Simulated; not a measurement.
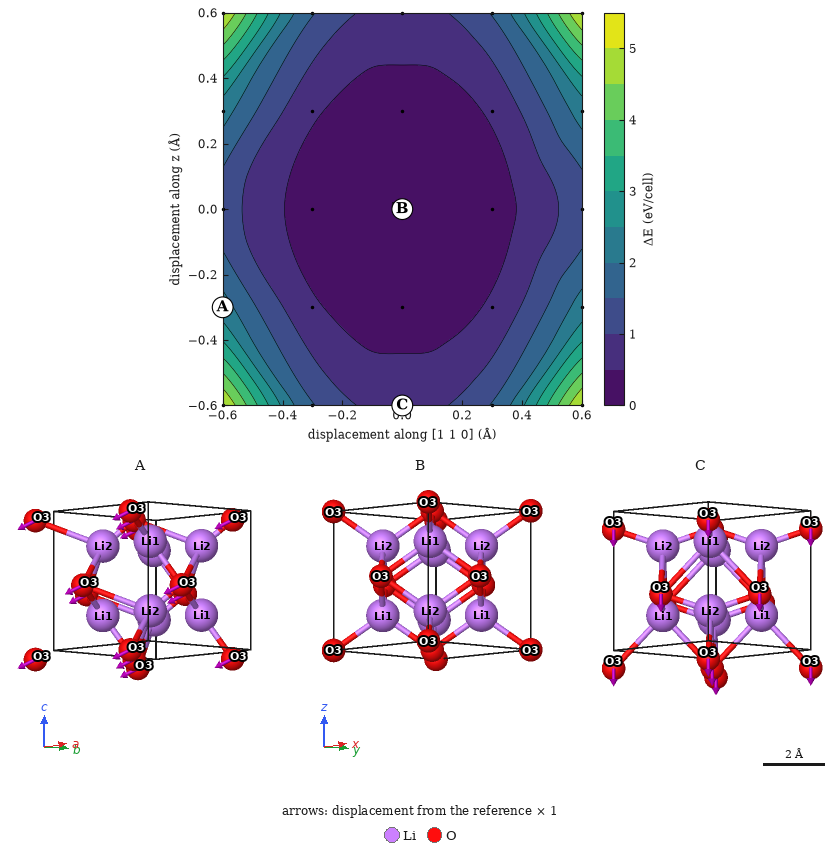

Solid Li₂O (Fm-3m): O3 (one in each cell of 3 atoms) is moved over the plane of the Cartesian directions [1 1 0] and z, all else fixed. The map is interpolated between the computed points (dots). The lettered frames are marked on it. Style: ball-and-stick. Shown: the conventional cell (4 times the calculation's cell), nearly along the normal of the scanned plane. Purple arrows: displacements from the reference. Lengths and directions refer to the drawn axes.

Level of theory: DFT r2SCAN, scalar-relativistic, plane waves, PAW. Set-up: plane-wave cutoff 500 eV; k-point mesh 8 × 8 × 8; occupations gaussian; smearing width 0.05 eV; no spin polarisation. Energies (free energies at the smearing named) are counted from the cell as listed in its source, which wasn't relaxed.

Where is the lowest point of the map, and what else does it tell?

Answer. In pairs of (displacement along [1 1 0] (Å); displacement along z (Å)): the lowest computed point lies at (0.00, 0.00) (0.00 eV/cell), the highest at (−0.60, −0.60), (0.60, 0.60), (0.60, −0.60), (−0.60, 0.60) (5.02 eV/cell).  Over the ranges scanned the energy rises more along the first axis, the displacement along [1 1 0]. The frames lie at A (−0.60, −0.30): 2.25 eV/cell, B (0.00, 0.00): 0.00 eV/cell, C (0.00, −0.60): 0.83 eV/cell.

Timing: 9 of the runs behind this (r2SCAN single point; inputs of 3 atoms) took 1.5 to 18 s of wall time each (median 10 s), on one thread of Arm Neoverse V1 (where recorded). Launch command of the longest: `dft run input.yaml --threads 1 --pin off --max-ram 1228MiB --backend cpu --events-out ev --progress --plain --runs-dir out`. Some hosts were shared, and the program was a development build.
